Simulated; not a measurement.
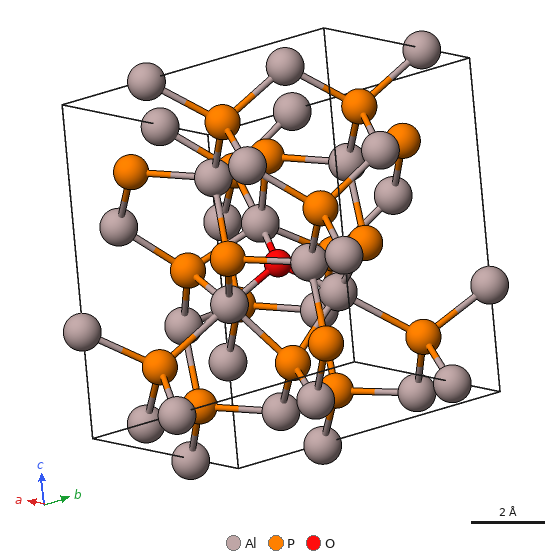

Crystal structure, ball-and-stick style, seen from a general direction. The supercell is drawn as a box. The host is AlP, in a cell of 36 sites, and the cell carries a charge of -2.

**How does this supercell depart from the perfect host?**

An interstitial oxygen atom. It is bonded to three Al at about 1.8 Å.

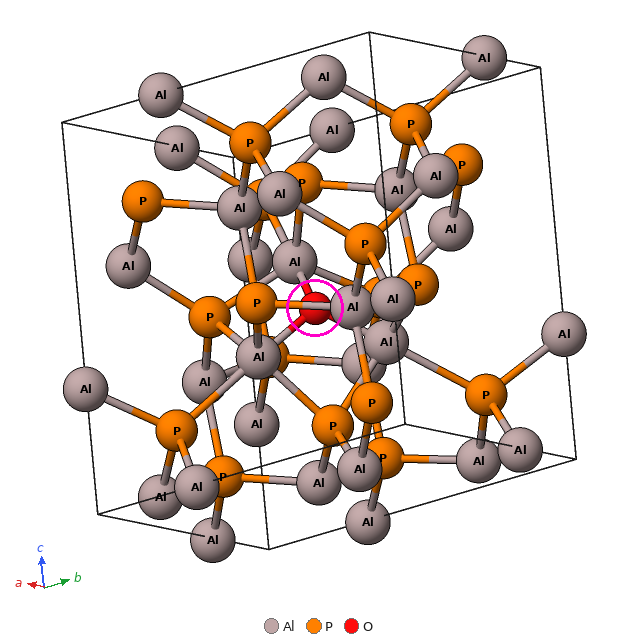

The same cell with a ring at the defect's site.

The atoms were relaxed in the host's cell with DFT PBE, scalar-relativistic, plane waves, PAW.

The PBE relaxation behind this (37 atoms in its input) needed 76 s of wall time on 4 threads of Arm Neoverse V2, with a peak memory of 1.8 GiB. The machine was shared, so the time is rough. The program was a development build.
